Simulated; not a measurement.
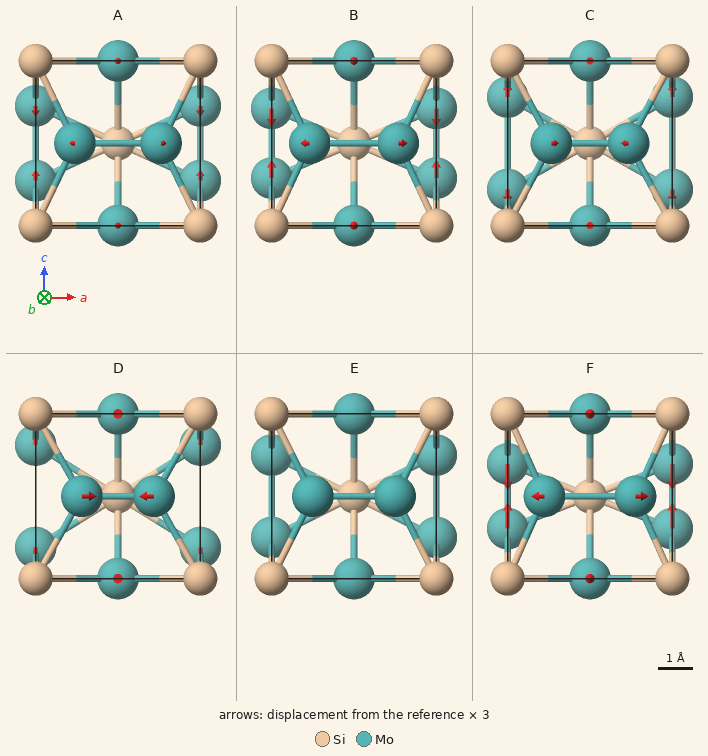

A scan of a crystal of SiMo$_{3}$ (Pm-3n): a normal mode at the zone centre (one arbitrary combination within a set of 2 degenerate modes) is frozen in with the cell fixed, the amplitude being the largest displacement of an atom. A ball-and-stick model of the cell of the calculation, seen along the b axis. Red arrows: displacements from the reference.

The calculation used an electronic-structure code, DFT PBE, scalar-relativistic, plane waves, PAW. (plane-wave cutoff 420 eV; k-point mesh 8 × 8 × 8; occupations gaussian; smearing width 0.15 eV; no spin polarisation). Energies (free energies at the smearing named) are counted from the relaxed crystal.

Order these geometries by energy, lowest first.

Answer. Lowest first: E (the amplitude 0.00 Å, 0.00 eV/cell), A (the amplitude 0.1125 Å, 0.59 eV/cell), C (the amplitude −0.15 Å, 1.09 eV/cell), B (the amplitude 0.1875 Å, 1.77 eV/cell), F (the amplitude 0.2625 Å, 3.79 eV/cell), D (the amplitude −0.30 Å, 5.27 eV/cell). Over the whole scan: the harmonic wavenumber of the mode is 280 cm⁻¹, a stable vibration. The lowest computed point lies at the amplitude 0.00 Å (0.00 eV/cell). At the ends of the scan the energy is 5.27 eV/cell (−0.30 Å) and 5.27 eV/cell (0.30 Å). The well is symmetric. At the highest point the shortest interatomic distance is 1.85 Å, against 2.45 Å in the reference.

Wall time of the runs, where recorded: PBE single point (9 runs, 8 atoms), 17 to 65 s each; PBE phonon run, 4.6 min. They ran on 2 threads of AMD EPYC (Zen 3) or AMD EPYC 7571. Launch command: `dft run input.yaml --threads 2 --pin off --max-ram 5120MiB --backend cpu --events-out ev --progress --plain --runs-dir out`. This isn't a like-for-like benchmark. The hosts were shared, and the program was a development build.
